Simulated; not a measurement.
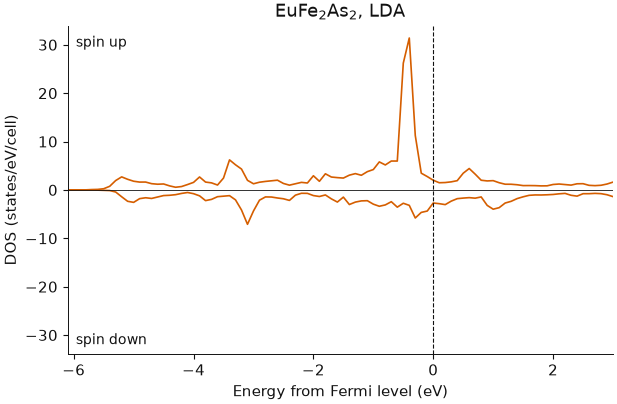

Density of states. Energies are counted from the Fermi level. Spin-down states are drawn negative.

System: EuFe₂As₂, space group Fmmm (No. 69), 5 atoms in the primitive cell.

```xyz
5
Lattice="0.0000 2.7773 6.0295 2.7492 0.0000 6.0295 2.7492 2.7773 0.0000" Properties=species:S:1:pos:R:3 pbc="T T T"
Eu    0.0000    0.0000    0.0000
As    2.7492    2.7773    7.6792
As    2.7492    2.7773    4.3798
Fe    1.3746    1.3886    3.0147
Fe    4.1237    4.1659    9.0442
```

LDA, built-in PAW, collinear spin, ferromagnetic start, no spin-orbit coupling, 7×7×7 k mesh in the self-consistent step, 420 eV cutoff, Fermi-Dirac smearing of 0.05 eV.

Question: What is the density of states at the Fermi level?

Answer: It is a metal. The density of states is about 5.3 per eV and cell at the Fermi level (mean within 0.1 eV) and changes fast nearby: within 0.3 eV it runs from 4 to 17 per eV and cell.

Question: Is the cell magnetic? Give the net moment.

Answer: The two spin channels differ: the cell has a net moment of 8.0 μB, with spin up in the majority.

The density of states comes from the program's own step for it, whose mesh and broadening can differ from those of the self-consistent step. The run ends ferromagnetic, with 7.99 μB a cell. Without U or exact exchange the open f shell lies at the Fermi level, which spoils levels, moments and volumes. Spin-orbit coupling is left out, which matters for Eu and As. The magnetic state is the one that this start led to; another may lie lower. The PAW data sets were made with another functional. The cell is at −14 GPa in this functional.

Run time: the run behind this (5 atoms in its input) took 2 min of wall time on 2 threads of Arm Neoverse V2, with a peak memory of 1.1 GiB. Launch command: `dft run input.yaml --threads 2 --pin off --max-ram 5632MiB --backend cpu --events-out ev --progress --plain --runs-dir out`. The host was shared, so the time is rough. The program was a development build.
